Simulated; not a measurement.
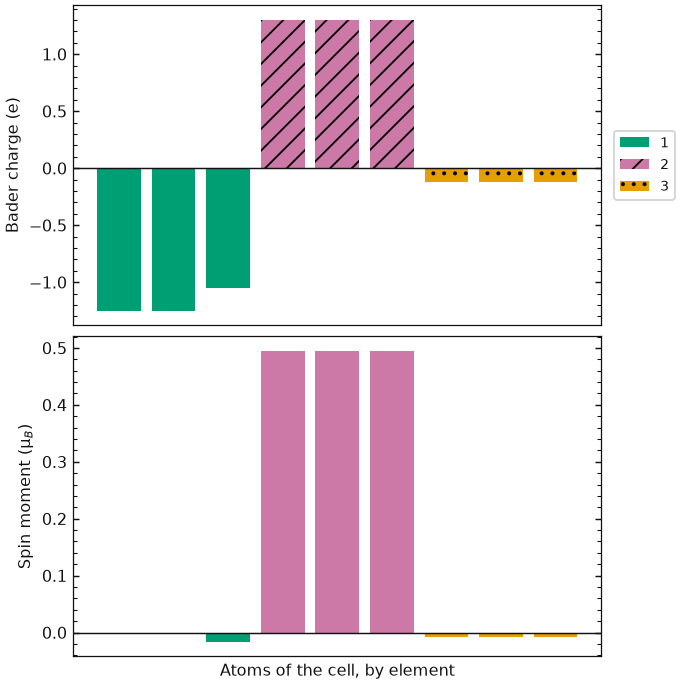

Bader charges of the atoms (positive: electrons lost), with their spin moments below.

Calculation on CeInPd, space group P-62m, 9 atoms in the cell.

DFT with PBE, PAW plane waves, spin-polarised, 4×4×6 k mesh, 420 eV cutoff.

Question: Which number is which element?

Answer: 1 is Pd; 2 is Ce; 3 is In. The Bader charges are Ce +1.30 e, In −0.12 e and Pd from −1.25 to −1.05 e.

The run may have settled in a state above the lowest, so this need not be the ground state.

Cost: the run behind this (9 atoms in its input) took 5 min on 2 threads of Arm Neoverse V1, with a peak memory of 1.7 GiB. The host was shared, so the time is rough. The program was a development build.
